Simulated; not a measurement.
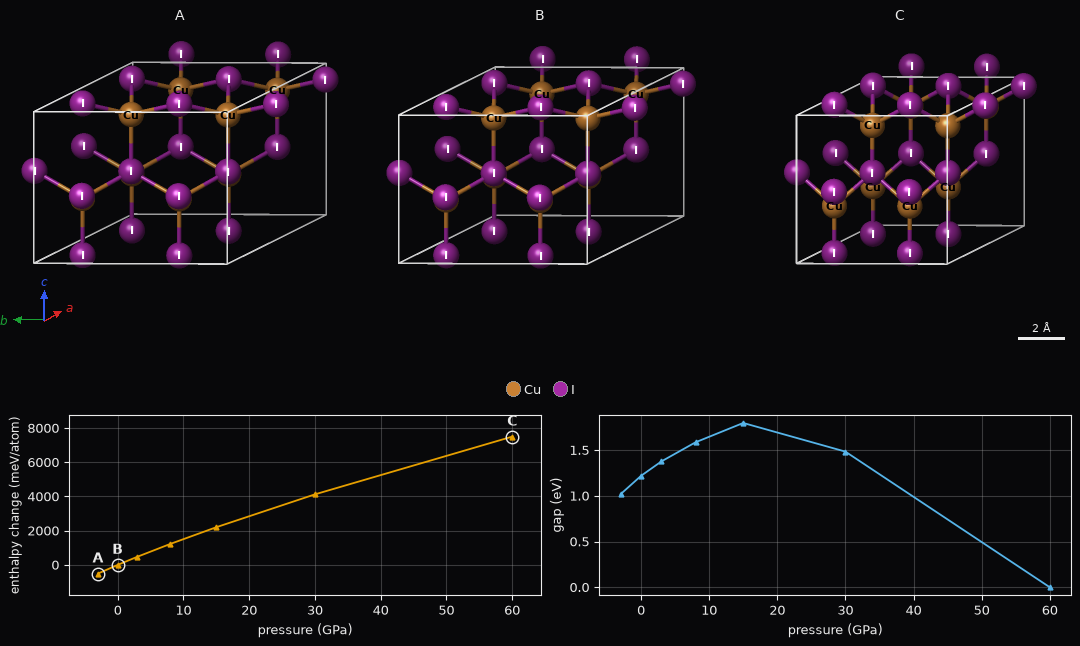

Members of a series of calculations on solid CuI (set up in P6_3mc), marked on the first curve. The picture is a ball-and-stick view of the cell of the calculation, repeated to show the pattern, seen from a free direction.

Method: DFT PBEsol, scalar-relativistic, plane waves, PAW. Settings: plane-wave cutoff 420 eV; occupations gaussian; smearing width 0.02 eV; no spin polarisation. The k-mesh is chosen for each cell (6×6×4, 12×12×4).

Q: How does the crystal respond to pressure?

A: The structure is relaxed at several pressures. A (pressure −3.0 GPa): enthalpy change −508 meV/atom, volume 28.19 Å³ per atom, gap 1.02 eV. B (pressure 0.0 GPa): enthalpy change 0.0 meV/atom, volume 26.19 Å³ per atom, gap 1.22 eV. C (pressure 60.0 GPa): enthalpy change 7497 meV/atom, volume 16.74 Å³ per atom, gap 0.00 eV. The rest compares A with C. The drawn cell changes as follows: a = b 8.593 → 6.698 Å (−22.1 %), c 7.054 → 6.892 Å (−2.3 %); the volume changes by −40.6 %. Some distances before and after: Cu–I 2.636 → 2.195 to 2.303 Å.

Run times: 7 of the runs behind this (inputs of 4 atoms) needed 30 s to 2.3 min of wall time each (median 59 s), on one thread of AMD EPYC 7R43 (Zen 3) or Arm Neoverse V1. Of these: PBEsol cell relaxation, 59 s. The hosts were shared, so the times are rough. The program was a development build.
